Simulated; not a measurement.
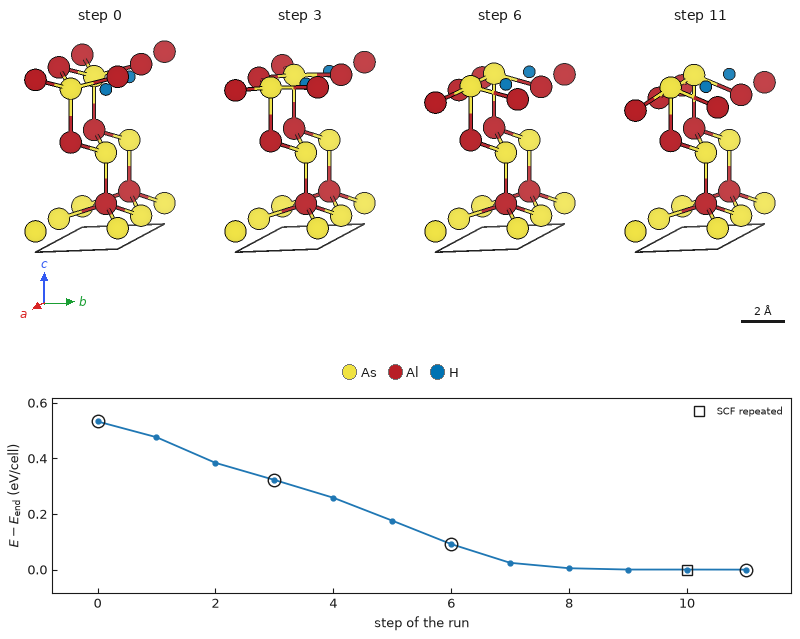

Frames of a constrained relaxation of a slab of composition Al₃As₃H (cut from the F-43m phase), marked on the history of the run. The picture is a ball-and-stick view of the 2 × 1 repeat of the cell, outlined in the plane, without the vacuum, seen slightly off an axis.

Case: H put at a hollow As-As-As site. The slab is the (1 1 1) face of AlAs with H on it. 3 atoms are held fixed.

Theory: DFT PBEsol, scalar-relativistic, plane waves, PAW. (plane-wave cutoff 420 eV; k-point mesh 9 × 9 × 1; occupations gaussian; smearing width 0.05 eV; collinear spin; dipole correction; atoms relaxed in a fixed cell; force threshold 0.03 eV/Å; at most 70 steps)

**Describe the path.**

The largest move is that of an Al atom, 1.47 Å along the normal (−c). By element the largest moves are Al 1.47 Å, H 0.13 Å, As 0.05 Å. The lattice vectors keep their values. Near-neighbour distances that change, for instance: Al–As 2.412 → 2.468 Å, Al–As 2.430 → 2.453 Å, Al–As 2.578 → 2.561 Å. Bond angles that change, for instance: Al–As–Al 106.2° → 69.8°, Al–As–Al 112.5° → 108.8°, As–Al–As 112.5° → 108.8°. Over 10 accepted moves (11 points after the start) the energy falls by 0.533 eV per cell of the calculation. Largest force component left free by the constraints: 0.43 eV/Å at the start, 0.0074 eV/Å at the end. 1 step only repeated the SCF at the same geometry. The run may lie on a higher electronic state than the lowest, so the end point isn't shown to be the ground-state structure. Cost: 4.1 min on 2 threads of Intel(R) Xeon(R) Platinum 8259CL CPU @ 2.50GHz (Skylake/Cascade Lake), on a shared host, peak memory 0.76 GiB. From step 0 to 3: an Al atom moves most (0.50 Å), energy −0.210 eV per cell of the calculation. From step 3 to 6: an Al atom moves most (0.58 Å), energy −0.231 eV per cell of the calculation. From step 6 to 11: an Al atom moves most (0.38 Å), energy −91.8 meV per cell of the calculation.

Limits of the set-up: the periodic images lie only 4.0 Å apart, so the values are limited by the cell's size.
